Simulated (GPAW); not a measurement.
System: NiAs-type HfC, space group P6_3/mmc, 4 atoms in the cell.

```cif
data_structure
_symmetry_space_group_name_H-M 'P6_3/mmc'
_symmetry_Int_Tables_number 194
_cell_length_a 3.3429
_cell_length_b 3.3429
_cell_length_c 5.2027
_cell_angle_alpha 90.000
_cell_angle_beta 90.000
_cell_angle_gamma 120.000
_cell_volume 50.35
loop_
_atom_site_label
_atom_site_type_symbol
_atom_site_symmetry_multiplicity
_atom_site_Wyckoff_symbol
_atom_site_fract_x
_atom_site_fract_y
_atom_site_fract_z
_atom_site_occupancy
Hf1 Hf 2 c 0.33333 0.66667 0.25000 1
C1 C 2 a 0.00000 0.00000 0.50000 1
```

GPAW; PBEsol, PAW data sets generated in the run's folder for this functional, no spin polarisation, no spin-orbit coupling, 9×9×5 k mesh, 800 eV cutoff, Fermi-Dirac smearing of 0.05 eV.

What will the band structure look like? The path is Γ–M–K–Γ–A–L–H–A|L–M|K–H.

A metal: 1 band crosses the Fermi level along this path. Bands cross the Fermi level on Γ–M, M–K, K–Γ, Γ–A and K–H, and not on A–L, L–H, H–A and L–M. At Γ the nearest levels lie 1.14 eV below and 1.03 eV above the Fermi level.

Spin-orbit coupling is left out, which matters for Hf. The cell is at −6 GPa in this functional. The usual form of HfC is rocksalt. Bands are joined in order of energy, so crossings between the computed points show as kinks or gaps.

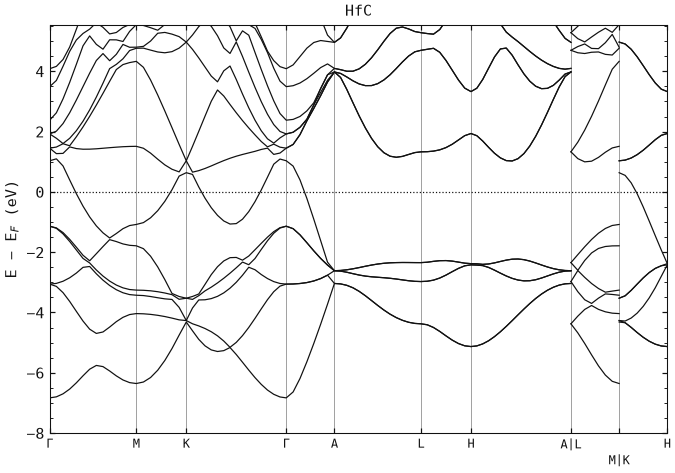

Band structure. Energies are counted from the Fermi level.

Time and hardware: the PBEsol band structure behind this (4 atoms in its input) took 2.7 min (wall time) on one thread of Arm Neoverse V2. The host was shared with other jobs, which can slow a run.
